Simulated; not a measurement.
# Single-point calculation of IrO2

The run: single-point calculation of IrO2 (6 atoms in the cell). Method and program: DFT, PBEsol, plane waves, PAW, no spin polarisation.

The structure derives from an entry of the Crystallography Open Database. Figures and captions count atoms from 1; the log counts them from 0 in places.

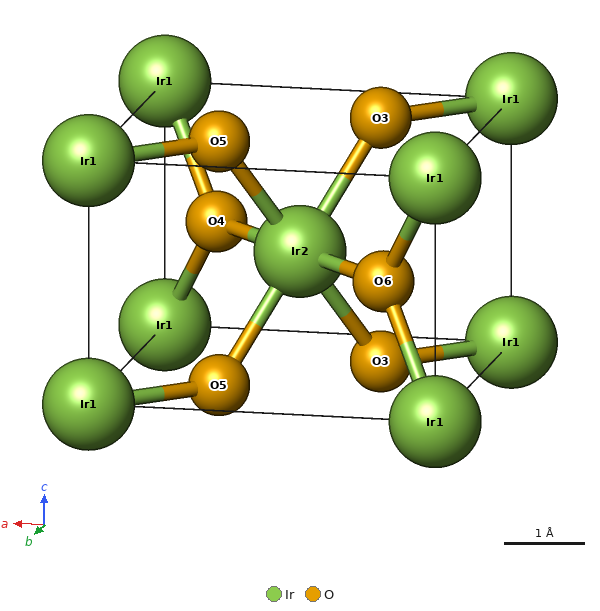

**Figure 1.** The structure as given in the input (ball-and-stick view of the cell of the calculation, set on other vectors, seen at an oblique angle; atoms are numbered from 1 in the order of the input). An atom can appear more than once, as a periodic image. Near neighbours in the periodic cell (some may lie outside the picture): Ir has 6 O at 1.95 to 1.99 Å; O has 3 Ir at 1.95 to 1.99 Å.

**Input file**
```yaml
crystal:
  lattice:
    - [3.1535737068, 0.0, 0.0]
    - [0.0, 4.4714886299, 0.0]
    - [0.0, 0.0, 4.4714886299]
  atoms:
    - { symbol: Ir, position: [0.0, 0.0, 0.0] }
    - { symbol: Ir, position: [0.5, 0.5, 0.5] }
    - { symbol: O, position: [0.0, 0.3087819577, 0.3087819577] }
    - { symbol: O, position: [0.5, 0.8087819577, 0.1912180423] }
    - { symbol: O, position: [0.0, 0.6912180423, 0.6912180423] }
    - { symbol: O, position: [0.5, 0.1912180423, 0.8087819577] }
basis:
  ecutwfc: 420
  xc_grid: 3
kpoints:
  mp_grid: { grid: [11, 8, 8] }
hamiltonian:
  xc: pbesol
scf:
  occupations: { method: gaussian, width: 0.1 }
  mixing: { algorithm: msr1, beta: 0.2 }
output:
  forces: true
  eigenvalues: true
  stress: true
```

Hardware: 2 threads of Arm Neoverse V1, 24 GiB of memory available, shared host.

Command:
```bash
dft run input.yaml --threads 2 --pin off --max-ram 5120MiB --backend cpu --events-out ev --progress --plain --runs-dir out
```

**Log**
```
Engine: dft, aarch64-unknown-linux-gnu
Pseudopotentials: kind: paw
Pseudopotential: Ir, paw, valence charge 17, recommended cutoff 420 eV (normal), Ir.paw
Pseudopotential: O, paw, valence charge 6, recommended cutoff 420 eV (normal), O.paw
Functional definition: PBEsol
  exchange = pbesol_x
  correlation = pbesol_c
Crystal: 6 atoms, lattice volume = 63.053 Å³
Basis set: ecut = 420 eV, 1243 PW (Γ), exchange–correlation on 72×90×90 points (27 copies of the dense FFT grid, shifted against one another)
Bands: 35, of which v1, the nominal top of the filled ones, is band 29 counted from 1 (28 counted from 0)
Symmetry: 16 space group operations
Space group: P42/mnm (ITA 136), of the structure as read, at distance tolerance 4.0e-5 Å
k-points: 90 of 704
Non-local potential: Ir, projectors of the file, l = 0: 3, l = 1: 2, l = 2: 2, l = 3: 1
Non-local potential: O, projectors of the file, l = 0: 2, l = 1: 2, l = 2: 1
PAW form: soft (Blöchl's): semilocal exchange-correlation on the pseudo side does not see the compensation charge
PAW frozen core: Ir, regenerated for the run's functional, and the local potential with it (the file was generated under x = pbe(κ = 0.804, μ = 0.2195149727645171), c = pbe(β = 0.06672455060314922))
PAW frozen core: O, regenerated for the run's functional, and the local potential with it (the file was generated under x = pbe(κ = 0.804, μ = 0.2195149727645171), c = pbe(β = 0.06672455060314922))
PAW one-centre angular grid: Ir, 590 points (default); XC on 64 Gauss nodes
PAW one-centre angular grid: O, 110 points (default); XC on 64 Gauss nodes
Initial density: superposition of atomic densities (neutral atoms: chi_scale 0, normalization atom), corrected by the library's trained network
Initial wavefunctions: pseudopotential atomic-orbital guess
Functional: x = pbesol(κ = 0.804, μ = 0.12345679012345678), c = pbesol(β = 0.046)
SCF iter   1: F=—  HF=-25836.565515 eV  |F-HF|=—  |Δ(HF+E_count)|=         —  Δρ=1.95e-2  dr2=1.86e-1  ethr=1.77e-3  ⟨swp⟩=5.6  Hψ=11919  notcnv=0  defer=6
preconditioner: auto → LDOS  [metal: Δε(μ)=0.018 eV  Ē_g=11.171 eV  σ=0.100 eV  W_gap=0.10  n_scr=18 (ndim 8)  ℏωp=30.3 eV  f_vac=0.029  D(μ)=2.87/eV (n_scr^D=30)  β=0.2 kept]
SCF iter   2: F=—  HF=-25836.546946 eV  |F-HF|=—  |Δ(HF+E_count)|=   1.86e-2  Δρ=1.45e-2  dr2=1.08e-1  ethr=3.21e-4  ⟨swp⟩=1.0  Hψ=3870  notcnv=0  defer=7
SCF iter   3: F=—  HF=-25836.523400 eV  |F-HF|=—  |Δ(HF+E_count)|=   2.35e-2  Δρ=4.67e-3  dr2=8.37e-3  ethr=1.87e-4  ⟨swp⟩=2.0  Hψ=5112  notcnv=0  defer=7
SCF iter   4: F=—  HF=-25836.521831 eV  |F-HF|=—  |Δ(HF+E_count)|=   1.57e-3  Δρ=1.05e-3  dr2=5.09e-4  ethr=1.44e-5  ⟨swp⟩=2.7  Hψ=4619  notcnv=0  defer=7
SCF iter   5: F=—  HF=-25836.521705 eV  |F-HF|=—  |Δ(HF+E_count)|=   1.26e-4  Δρ=2.85e-4  dr2=4.04e-5  ethr=8.78e-7  ⟨swp⟩=2.5  Hψ=4881  notcnv=0  defer=7
SCF iter   6: F=—  HF=-25836.521712 eV  |F-HF|=—  |Δ(HF+E_count)|=   7.64e-6  Δρ=7.29e-5  dr2=3.03e-6  ethr=6.96e-8  ⟨swp⟩=2.6  Hψ=4902  notcnv=0  defer=7
SCF iter   7: F=-25836.521713 eV  HF=-25836.521712 eV  |F-HF|=2.19e-8  |Δ(HF+E_count)|=   2.76e-7  Δρ=1.26e-5  dr2=4.85e-8  ethr=1.72e-10  ⟨swp⟩=8.1  Hψ=14224  notcnv=0
SCF 1 converged in 7 iterations: F = -25836.521713 eV  dr2 = 4.85e-8
  greatest PAW one-centre occupation: 1.000 electrons in one spin orbital (limit 2), on the Ir atom at site 1 (counted from 0), in its partial waves of l = 0
SCF converged after 7 iterations
Free energy (F): -25836.521713 eV
Harris-Foulkes:  -25836.521712 eV  (|F-HF|=2.19e-8)
Internal energy: -25836.507631 eV  (E = F + TS)
E sigma→0 (E₀):  -25836.514672 eV
Entropy (-TS):   -0.014081 eV (-2.347 meV/atom)
Fermi energy:    14.708788 eV
--- Per-component energies (eV) ---
  E_band       = -450.634294
  E_kinetic    = 1940.208401
  E_local      = -4413.143272  (includes V_loc(G=0)·N_el)
  E_nonlocal   = 346.689565
  E_hartree    = 1625.929639
  E_xc         = -818.552465
  E_vxc        = -965.770083  (∫ρ·V_xc dr)
  E_paw        = -18786.292519  (= ΣΔE_a)
  E_vpaw       = -610.491191  (= ΣTr[D̂ρ^β])
  E_aug_tail   = 0.010063  (compensation charges beyond the density's cutoff)
  E_ewald      = -5732.028763
  E_core_change = 0.671721  (= ΣΔE_core)
  E_smearing   = -0.014081  (= −TS)
  E_closure    = 0.000000  (closes the sum)
  Σ components = -25836.521713   (vs F -25836.521713, Δ=0.00e0)
--- Forces (eV/Å), atoms counted from 1 ---
  atom   1  Ir     0.00000000     0.00000000     0.00000000
  atom   2  Ir     0.00000000    -0.00000000     0.00000000
  atom   3  O     -0.00000000    -0.00087265    -0.00087265
  atom   4  O      0.00000000    -0.00087265     0.00087265
  atom   5  O     -0.00000000     0.00087265     0.00087265
  atom   6  O      0.00000000     0.00087265    -0.00087265
  max |Σ_I F_I| component: 6.94e-18 eV/Å
--- Stress (GPa, compression-positive) ---
        0.031130       0.000000       0.000000
       -0.000000       0.013918       0.000000
        0.000000       0.000000       0.013918
  P = ⅓ Tr σ = 0.0197 GPa (0.197 kbar)
--- Band table (eV; the first three rows and the last of 90) ---
  k-point 0: bands = ["-78.7354", "-78.7337", "-35.7140", "-35.7140", "-35.6108", "-35.5930", "-35.4401", "-35.4401", "-6.6749", "-5.4204", "-4.2378", "-4.2378", "4.6007", "4.8420", "6.4832", "6.4832", "6.5652", "9.3587", "9.6568", "9.6568", "10.9647", "11.6613", "11.6613", "12.0424", "12.2135", "12.2135", "12.3018", "12.3107", "12.4637", "15.5417", "15.9993", "18.8766", "18.9729", "18.9729", "20.5469"]
  k-point 1: bands = ["-78.7354", "-78.7337", "-35.7138", "-35.7138", "-35.6101", "-35.5937", "-35.4405", "-35.4405", "-6.6099", "-5.4100", "-4.3277", "-4.2798", "4.7664", "4.9678", "6.4965", "6.5042", "6.6753", "9.2977", "9.3837", "9.4600", "10.6588", "11.1435", "11.4295", "12.2355", "12.2478", "12.3637", "12.5117", "12.6394", "12.6926", "15.7873", "15.8946", "18.8727", "18.8987", "19.1607", "20.4018"]
  k-point 2: bands = ["-78.7352", "-78.7339", "-35.7132", "-35.7131", "-35.6082", "-35.5956", "-35.4414", "-35.4413", "-6.4218", "-5.4056", "-4.5395", "-4.3926", "5.2110", "5.3185", "6.5321", "6.5541", "7.0044", "8.7882", "8.9052", "9.1882", "10.1280", "10.2414", "11.2242", "12.0214", "12.5807", "12.7283", "12.9616", "12.9968", "13.1859", "15.4847", "16.5458", "18.6324", "18.7044", "19.8474", "20.0190"]
  k-point 89: bands = ["-78.7317", "-78.7317", "-35.7157", "-35.7157", "-35.7054", "-35.7054", "-35.4258", "-35.4258", "-5.0463", "-5.0463", "-4.9349", "-4.9349", "6.1657", "6.1657", "6.5811", "6.5811", "7.1323", "7.1323", "8.9127", "8.9127", "10.2179", "10.2179", "11.3111", "11.3111", "12.8432", "12.8432", "13.4658", "13.4658", "14.1809", "14.1809", "17.0093", "17.0093", "18.0103", "18.0103", "23.7199"]
```

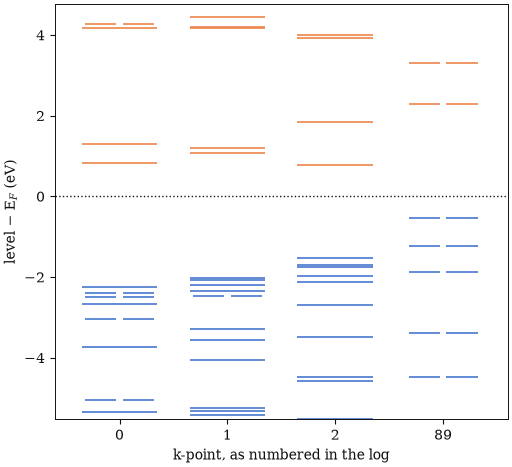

**Figure 2.** Kohn–Sham levels near the Fermi level (dotted) at the few k-points that the log prints; levels within 0.02 eV of each other stand side by side. The system is metallic on the full mesh.

**Key numbers**

- outcome: converged
- space group (tolerance 0.01 Å): P4₂/mnm (136)
- electrons treated: 58
- free energy: −25836.5217 eV
- Fermi energy: 14.709 eV
- gap on the k-point mesh: none (metallic)
- pressure: 0.02 GPa
- largest force (length of the vector): 0.001 eV/Å
- wall time: 5 s (CPU time 9.7 s)
- peak memory: 0.43 GiB

**Notes**

Settings chosen away from the usual ones: scf.mixing.algorithm set to msr1; scf.mixing.beta set to 0.2; basis.xc_grid set to 3. Spin–orbit coupling is left out, which matters for Ir.
